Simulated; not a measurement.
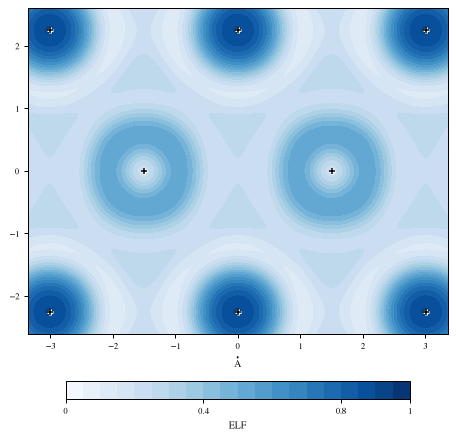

The electron localisation function on a plane through atoms (crosses mark nuclei in the plane).

These are results of DFT PBE, scalar-relativistic, plane waves, PAW, not measurements.

Candidates:
A. MnO, a = 4.53 Å, b = 4.53 Å, c = 4.53 Å, α = 90.00°, β = 90.00°, γ = 90.00°. Space group Fm-3m; changed on purpose from its base cell (volume × 1.06); computed pressure about −6 GPa in this cell; spin-polarised.
B. MnPd, a = 3.01 Å, b = 3.01 Å, c = 3.35 Å, α = 90.00°, β = 90.00°, γ = 90.00°. Space group P4/mmm; a generated structure, not necessarily the stable one; spin-polarised.

### Which system is this?

Candidate B: MnPd on the (101) plane of the conventional cell, which holds Mn and Pd. Mn–Pd (2.71 Å): the ELF is about 0.25 at the midpoint: no shared electron pair shows on this line. Mn–Mn (3.01 Å): the ELF is about 0.20 at the midpoint (no localised pair shows between them).

Wall time of the runs with 2 atoms in the input: PBE single point, 5.2 s; PBE cell relaxation, 94 s. They ran on one thread of AMD EPYC 9R45 (Zen 5). This isn't a like-for-like benchmark. The hosts were shared, and the program was a development build.
